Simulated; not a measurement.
System: CaCl₂, space group Pnnm (No. 58).

The given structure:
```
CELL_PARAMETERS angstrom
6.02337 0.00000 0.00000
0.00000 6.30704 0.00000
0.00000 0.00000 4.04693
ATOMIC_POSITIONS crystal
Ca 0.00000 0.00000 0.00000
Ca 0.50000 0.50000 0.50000
Cl 0.25783 0.34598 0.00000
Cl 0.74217 0.65402 0.00000
Cl 0.75783 0.15402 0.50000
Cl 0.24217 0.84598 0.50000
```

Input of one of the runs behind the figure:
```
crystal:
  lattice:
    - [6.0233733601, 0.0, 0.0]
    - [0.0, 6.307038945, 0.0]
    - [0.0, 0.0, 4.046925219]
  atoms:
    - { symbol: Ca, position: [0.0, 0.0, 0.0] }
    - { symbol: Ca, position: [0.5, 0.5, 0.5] }
    - { symbol: Cl, position: [0.2578299601, 0.3459760978, 0.0] }
    - { symbol: Cl, position: [0.7421700399, 0.6540239022, 0.0] }
    - { symbol: Cl, position: [0.7578299601, 0.1540239022, 0.5] }
    - { symbol: Cl, position: [0.2421700399, 0.8459760978, 0.5] }
basis:
  ecutwfc: 420
kpoints:
  mp_grid: { grid: [4, 4, 6] }
hamiltonian:
  xc: lda
scf:
  occupations: { method: gaussian, width: 0.02 }
output:
  forces: true
  stress: true
  eigenvalues: true
```

Command:
```bash
dft run input.yaml --threads 1 --pin off --max-ram 2560MiB --backend cpu --events-out ev --progress --plain --runs-dir out
```

How it was computed, with an electronic-structure code: energy, stress and cell of a relaxed crystal along a series of strains, atoms and what the cell freedom names relaxed within the symmetry; plane waves with PAW datasets, Γ-centred k mesh; energies extrapolated to zero smearing. Level: LDA, no spin polarisation.

- wave cutoff: 420 eV
- k mesh: 4×4×6
- occupations: Gaussian
- smearing width: 0.02 eV
- strain kind: biaxial in the ab plane
- cell freedom: length and tilt of c free

What does the calculation give for the energy change, band gap and volume change against strain? The strain takes the values −3, −2, −1, 0, 1, 2, 3 %.

The energy rises on both sides of the starting structure, which is therefore the lowest of these points. The energy change is 8.22 meV/atom at strain −3 % and 6.72 meV/atom at 3 %; the lowest computed point is at strain 0 % (0.00 meV/atom), and no other minimum shows. The band gap stays open and runs from 5.083 eV at strain −3 % to 5.101 eV at 3 %, with its largest value, 5.198 eV, at 1 %. The volume change rises from −3.44 % at strain −3 % to 4.13 % at 3 %.

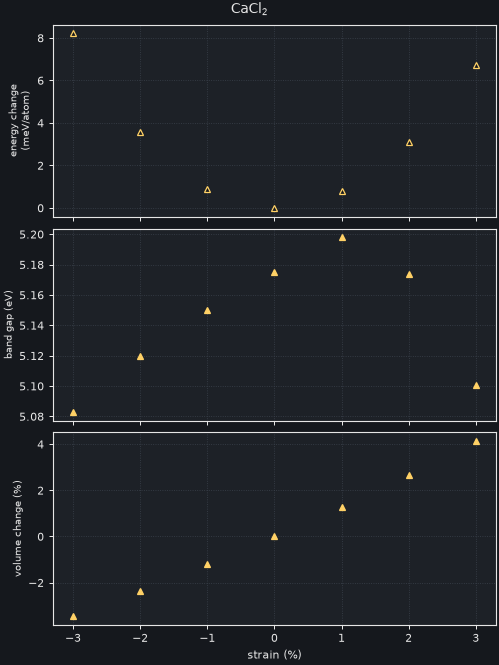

Wall time of the runs with 6 atoms in the input: LDA single point, 10 s; LDA cell relaxation (6 runs), 37 to 61 s each. They ran on one thread of Arm Neoverse V1. Each time covers all that its run computed. The hosts were shared, so the times are rough. The program was a development build.
